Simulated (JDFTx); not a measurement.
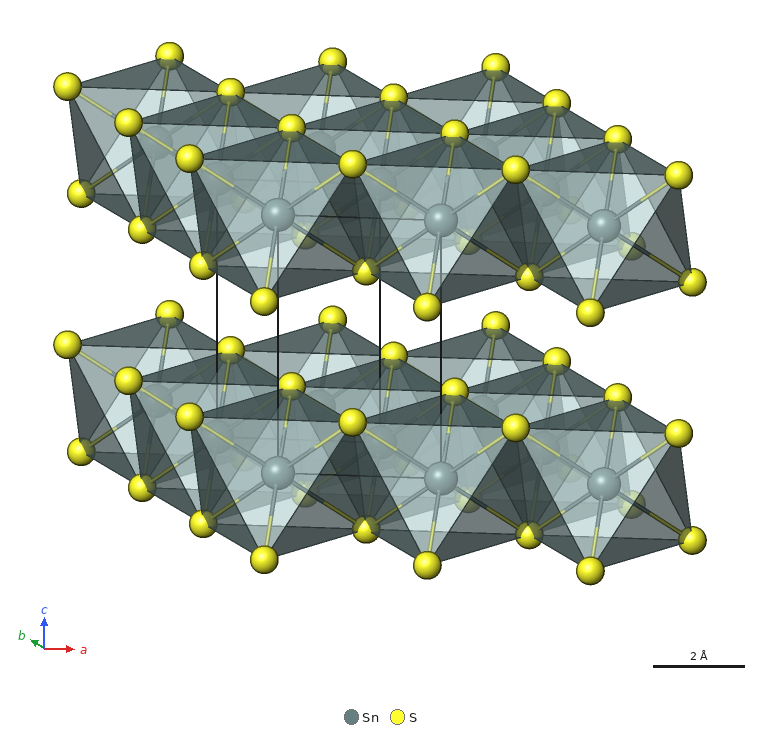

*The input geometry (polyhedral view of the cell of the calculation, repeated 2 × 2 × 1, seen slightly off an axis; polyhedra are completed across the faces of the cell). An atom can appear more than once, as a periodic image.*

## Single-point calculation, with input and output: SnS₂ (part 1 of 2)

- system: SnS₂ (P-3m1, 3 atoms in the cell)
- method: Kohn-Sham DFT of a periodic cell, PBE0, PseudoDojo-SR-PBE-0.5-standard, no spin polarisation (JDFTx 1.7.0 (patched build))

The structure derives from an entry of the Crystallography Open Database.

### What the program printed
```
*************** JDFTx 1.7.0 (patched build) ***************

Input parsed successfully to the following command list (including defaults):
[... the input with its defaults ...]

---------- Setting up symmetries ----------

Found 24 point-group symmetries of the bravais lattice
Found 12 space-group symmetries with basis
Applied RMS atom displacement 3.24171e-10 bohrs to make symmetries exact.

---------- Initializing the Grid ----------
R =
[      6.87671     -3.43836            0  ]
[            0      5.95541            0  ]
[            0            0      11.0889  ]
unit cell volume = 454.131
G =
[    0.91369   0.527519         -0  ]
[          0    1.05504          0  ]
[          0         -0   0.566619  ]
Minimum fftbox size, Smin = [  56  56  88  ]
Chosen fftbox size, S = [  56  56  90  ]

---------- Initializing tighter grid for wavefunction operations ----------
R =
[      6.87671     -3.43836            0  ]
[            0      5.95541            0  ]
[            0            0      11.0889  ]
unit cell volume = 454.131
G =
[    0.91369   0.527519         -0  ]
[          0    1.05504          0  ]
[          0         -0   0.566619  ]
Minimum fftbox size, Smin = [  40  40  60  ]
Chosen fftbox size, S = [  40  40  60  ]

---------- Exchange Correlation functional ----------
Initalized PBE GGA exchange.
Initalized PBE GGA correlation.
Will include 0.25 x exact exchange.

---------- Setting up pseudopotentials ----------
Width of ionic core gaussian charges (only for fluid interactions / plotting) set to 0

Reading pseudopotential file 'pseudo/Sn.upf':
  'Sn' pseudopotential, 'PBE' functional
  Generated using ONCVPSP code by D. R. Hamann
  14 valence electrons, 3 orbitals, 6 projectors, 1001 radial grid points, with lMax = 2
    4D    l: 2   occupation: 10.0   eigenvalue: -0.949566
    5S    l: 0   occupation:  2.0   eigenvalue: -0.387678
    5P    l: 1   occupation:  2.0   eigenvalue: -0.135764
  Core radius for overlap checks: 2.33 bohrs.

Reading pseudopotential file 'pseudo/S.upf':
  'S' pseudopotential, 'PBE' functional
  Generated using ONCVPSP code by D. R. Hamann
  6 valence electrons, 2 orbitals, 6 projectors, 1001 radial grid points, with lMax = 2
    3S    l: 0   occupation:  2.0   eigenvalue: -0.634163
    3P    l: 1   occupation:  4.0   eigenvalue: -0.257567
  Core radius for overlap checks: 1.43 bohrs.

Initialized 2 species with 3 total atoms.

Folded 1 k-points by 2x2x1 to 4 k-points.

---------- Setting up k-points, bands, fillings ----------
Reduced to 2 k-points under symmetry.
Computing the number of bands and number of electrons
Calculating initial fillings.
nElectrons:  26.000000   nBands: 19   nStates: 2

----- Setting up reduced wavefunction bases (one per k-point) -----
average nbasis = 4691.750 , ideal nbasis = 4685.211

----- Initializing Supercell corresponding to k-point mesh -----
Lattice vector linear combinations in supercell:
[   2   0   0  ]
[   0   2   0  ]
[   0   0   1  ]
Supercell lattice vectors:
[  13.7534  -6.87671  0  ]
[  0  11.9108  0  ]
[  0  0  11.0889  ]

-------- Setting up exchange kernel --------
Creating Wigner-Seitz truncated kernel on k-point supercell with sample count [  84 84 62 ]
Constructing Wigner-Seitz cell: 8 faces (6 quadrilaterals, 2 hexagons)
Gaussian width for range separation: 0.584216 bohrs.
FFT grid for long-range part: [ 84 84 64 ].
Planning fourier transform ... Done.
Computing truncated long-range part in real space ... Done.
Adding short-range part in reciprocal space ... Done.
Splitting supercell kernel to unit-cell with k-points ... Done.

---------- Setting up exact exchange ----------
Optimizing transforms to minimize k-point pairs ... done (200 steps).
Reduced 16 k-pairs to 10 under symmetries.
Transforms per reduced k-pair: 1 min, 3 max, 2.5 mean.

---------- Setting up ewald sum ----------
Optimum gaussian width for ewald sums = 2.553389 bohr.
Real space sum over 1521 unit cells with max indices [  6  6  4  ]
Reciprocal space sum over 2873 terms with max indices [  6  6  8  ]

---------- Allocating electronic variables ----------
Initializing wave functions:  linear combination of atomic orbitals
Note: number of bands (19) exceeds available atomic orbitals (17)
Initializing semi-local functional for LCAO:
Initalized PBE GGA exchange.
Initalized PBE GGA correlation.
Sn pseudo-atom occupations:   s ( 2 )  p ( 2 )  d ( 10 )
S pseudo-atom occupations:   s ( 2 )  p ( 4 )
	FillingsUpdate:  mu: +0.330558617  nElectrons: 26.000000
LCAOMinimize: Iter:   0  F: -91.0037474294588975  |grad|_K:  2.414e-02  alpha:  1.000e+00
	FillingsUpdate:  mu: +0.305479948  nElectrons: 26.000000
LCAOMinimize: Iter:   1  F: -91.0909444424977721  |grad|_K:  6.272e-03  alpha:  3.132e-01  linmin: -3.404e-01  cgtest:  9.293e-01
LCAOMinimize: Encountered beta<0, resetting CG.
[... 7 lines of inner loops ...]
LCAOMinimize: Iter:   5  F: -91.0966493407313322  |grad|_K:  5.925e-07  alpha:  7.460e-01  linmin:  1.513e-03  cgtest:  1.912e-02
	FillingsUpdate:  mu: +0.299239335  nElectrons: 26.000000
LCAOMinimize: Iter:   6  F: -91.0966493408342757  |grad|_K:  2.544e-07  alpha:  8.060e-01  linmin:  3.983e-04  cgtest: -1.461e-03
LCAOMinimize: Converged (|Delta F|<1.000000e-06 for 2 iters).

-------- Electronic minimization -----------
Will mix electronic density at each iteration.
Constructing ACE exchange operator ... done.

	FillingsUpdate:  mu: +0.299239335  nElectrons: 26.000000
	FillingsUpdate:  mu: +0.281092572  nElectrons: 26.000000
SCF: Cycle:  0   F: -87.127791168446393   dF: -9.564e-02   |Residual|: 1.421e-01   |deigs|: 1.146e-01
	FillingsUpdate:  mu: +0.276261837  nElectrons: 26.000000
SCF: Cycle:  1   F: -87.161355152693162   dF: -3.356e-02   |Residual|: 5.793e-02   |deigs|: 8.322e-03
	FillingsUpdate:  mu: +0.275075235  nElectrons: 26.000000
SCF: Cycle:  2   F: -87.167436670815988   dF: -6.082e-03   |Residual|: 1.506e-02   |deigs|: 3.672e-03
	FillingsUpdate:  mu: +0.276612821  nElectrons: 26.000000
SCF: Cycle:  3   F: -87.168060220691927   dF: -6.235e-04   |Residual|: 5.476e-03   |deigs|: 1.706e-03
	FillingsUpdate:  mu: +0.277166312  nElectrons: 26.000000
SCF: Cycle:  4   F: -87.168183837428700   dF: -1.236e-04   |Residual|: 1.923e-03   |deigs|: 1.203e-03
	FillingsUpdate:  mu: +0.277294525  nElectrons: 26.000000
SCF: Cycle:  5   F: -87.168135682340903   dF: +4.816e-05   |Residual|: 6.693e-04   |deigs|: 1.313e-04
	FillingsUpdate:  mu: +0.277408267  nElectrons: 26.000000
SCF: Cycle:  6   F: -87.168172748487535   dF: -3.707e-05   |Residual|: 2.243e-04   |deigs|: 1.517e-04
	FillingsUpdate:  mu: +0.277431963  nElectrons: 26.000000
SCF: Cycle:  7   F: -87.168164959794581   dF: +7.789e-06   |Residual|: 7.301e-05   |deigs|: 3.667e-05
	FillingsUpdate:  mu: +0.277435447  nElectrons: 26.000000
SCF: Cycle:  8   F: -87.168171968193974   dF: -7.008e-06   |Residual|: 4.836e-05   |deigs|: 1.101e-05
	FillingsUpdate:  mu: +0.277432923  nElectrons: 26.000000
SCF: Cycle:  9   F: -87.168167368165911   dF: +4.600e-06   |Residual|: 3.236e-05   |deigs|: 7.678e-06
	FillingsUpdate:  mu: +0.277431834  nElectrons: 26.000000
SCF: Cycle: 10   F: -87.168172157929277   dF: -4.790e-06   |Residual|: 1.745e-05   |deigs|: 4.007e-06
	FillingsUpdate:  mu: +0.277430776  nElectrons: 26.000000
SCF: Cycle: 11   F: -87.168169175029604   dF: +2.983e-06   |Residual|: 4.352e-06   |deigs|: 3.671e-06
	FillingsUpdate:  mu: +0.277430977  nElectrons: 26.000000
SCF: Cycle: 12   F: -87.168171342330481   dF: -2.167e-06   |Residual|: 9.115e-06   |deigs|: 1.916e-06
	FillingsUpdate:  mu: +0.277430637  nElectrons: 26.000000
SCF: Cycle: 13   F: -87.168169973649384   dF: +1.369e-06   |Residual|: 2.645e-06   |deigs|: 1.965e-06
	FillingsUpdate:  mu: +0.277430414  nElectrons: 26.000000
SCF: Cycle: 14   F: -87.168171143418476   dF: -1.170e-06   |Residual|: 5.853e-06   |deigs|: 1.428e-06
	FillingsUpdate:  mu: +0.277430088  nElectrons: 26.000000
SCF: Cycle: 15   F: -87.168170356397937   dF: +7.870e-07   |Residual|: 1.683e-06   |deigs|: 1.614e-06
	FillingsUpdate:  mu: +0.277430014  nElectrons: 26.000000
SCF: Cycle: 16   F: -87.168170856322504   dF: -4.999e-07   |Residual|: 3.230e-06   |deigs|: 9.771e-07
	FillingsUpdate:  mu: +0.277430028  nElectrons: 26.000000
SCF: Cycle: 17   F: -87.168170328708300   dF: +5.276e-07   |Residual|: 1.708e-06   |deigs|: 7.858e-07
	FillingsUpdate:  mu: +0.277430030  nElectrons: 26.000000
SCF: Cycle: 18   F: -87.168170684253340   dF: -3.555e-07   |Residual|: 2.921e-06   |deigs|: 6.852e-07
	FillingsUpdate:  mu: +0.277430154  nElectrons: 26.000000
SCF: Cycle: 19   F: -87.168170303870681   dF: +3.804e-07   |Residual|: 3.441e-06   |deigs|: 7.685e-07
	FillingsUpdate:  mu: +0.277430174  nElectrons: 26.000000
SCF: Cycle: 20   F: -87.168170512096935   dF: -2.082e-07   |Residual|: 3.970e-06   |deigs|: 5.009e-07
	FillingsUpdate:  mu: +0.277430070  nElectrons: 26.000000
SCF: Cycle: 21   F: -87.168170405993436   dF: +1.061e-07   |Residual|: 3.119e-06   |deigs|: 5.873e-07
	FillingsUpdate:  mu: +0.277430069  nElectrons: 26.000000
SCF: Cycle: 22   F: -87.168170621059488   dF: -2.151e-07   |Residual|: 3.263e-06   |deigs|: 3.961e-07
	FillingsUpdate:  mu: +0.277430118  nElectrons: 26.000000
SCF: Cycle: 23   F: -87.168170531575242   dF: +8.948e-08   |Residual|: 3.397e-06   |deigs|: 3.867e-07
	FillingsUpdate:  mu: +0.277430035  nElectrons: 26.000000
SCF: Cycle: 24   F: -87.168170550949981   dF: -1.937e-08   |Residual|: 3.389e-06   |deigs|: 3.719e-07
	FillingsUpdate:  mu: +0.277429995  nElectrons: 26.000000
SCF: Cycle: 25   F: -87.168170496553330   dF: +5.440e-08   |Residual|: 3.198e-06   |deigs|: 3.248e-07
	FillingsUpdate:  mu: +0.277430073  nElectrons: 26.000000
SCF: Cycle: 26   F: -87.168170536772564   dF: -4.022e-08   |Residual|: 3.269e-06   |deigs|: 3.088e-07
	FillingsUpdate:  mu: +0.277430252  nElectrons: 26.000000
SCF: Cycle: 27   F: -87.168170524596320   dF: +1.218e-08   |Residual|: 3.204e-06   |deigs|: 5.074e-07
	FillingsUpdate:  mu: +0.277430226  nElectrons: 26.000000
SCF: Cycle: 28   F: -87.168170625057286   dF: -1.005e-07   |Residual|: 3.338e-06   |deigs|: 2.657e-07
	FillingsUpdate:  mu: +0.277430486  nElectrons: 26.000000
SCF: Cycle: 29   F: -87.168170633093339   dF: -8.036e-09   |Residual|: 4.198e-06   |deigs|: 7.659e-07
	FillingsUpdate:  mu: +0.277430344  nElectrons: 26.000000
SCF: Cycle: 30   F: -87.168170814137753   dF: -1.810e-07   |Residual|: 4.882e-06   |deigs|: 4.511e-07
	FillingsUpdate:  mu: +0.277430421  nElectrons: 26.000000
SCF: Cycle: 31   F: -87.168170791484229   dF: +2.265e-08   |Residual|: 4.488e-06   |deigs|: 2.591e-07
	FillingsUpdate:  mu: +0.277430160  nElectrons: 26.000000
SCF: Cycle: 32   F: -87.168170750368063   dF: +4.112e-08   |Residual|: 2.851e-06   |deigs|: 8.229e-07
	FillingsUpdate:  mu: +0.277430083  nElectrons: 26.000000
SCF: Cycle: 33   F: -87.168170686705821   dF: +6.366e-08   |Residual|: 2.119e-06   |deigs|: 3.652e-07
	FillingsUpdate:  mu: +0.277429928  nElectrons: 26.000000
SCF: Cycle: 34   F: -87.168170540177485   dF: +1.465e-07   |Residual|: 2.103e-06   |deigs|: 7.908e-07
	FillingsUpdate:  mu: +0.277429954  nElectrons: 26.000000
SCF: Cycle: 35   F: -87.168170536588761   dF: +3.589e-09   |Residual|: 6.491e-07   |deigs|: 2.624e-07
	FillingsUpdate:  mu: +0.277429936  nElectrons: 26.000000
SCF: Cycle: 36   F: -87.168170382327361   dF: +1.543e-07   |Residual|: 1.020e-06   |deigs|: 1.532e-07
	FillingsUpdate:  mu: +0.277429963  nElectrons: 26.000000
```

Command: `jdftx -c 1 -i SnS2.in -o SnS2.out`.
